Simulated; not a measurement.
System: SiNi₂, space group P6_3/mmc (No. 194).

The cell holds 6 atoms.

Method: volume and cell lengths of one structure relaxed by several density functionals; plane waves with PAW datasets, Γ-centred k mesh. All runs: no spin polarisation.

occupations Gaussian; smearing width 0.1 eV.

The space group named is that of the starting cell.

What does the calculation give for the volume by functional? The cases: PBE; PBE+D3(BJ); PBEsol.

PBEsol gives 10.620 Å³/atom, PBE+D3(BJ) 10.633 Å³/atom and PBE 11.025 Å³/atom.

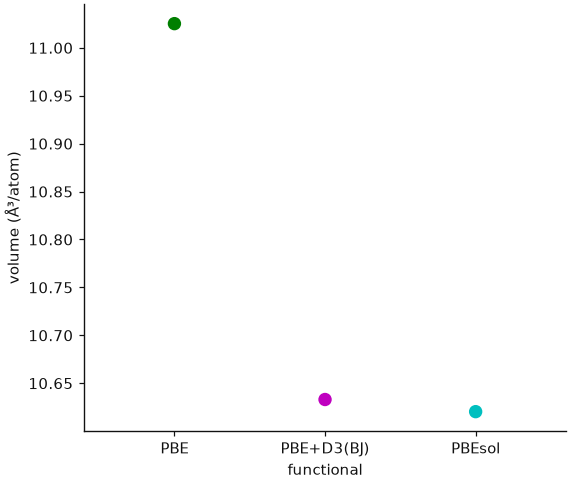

Keep in mind: no spin polarisation, a magnetic state may lie lower.

Run times: 3 of the runs behind this (inputs of 6 atoms) needed 47 to 64 s of wall time each, on 1 to 2 threads of Arm Neoverse V1 or Arm Neoverse V2. The hosts were shared, and the program was a development build.
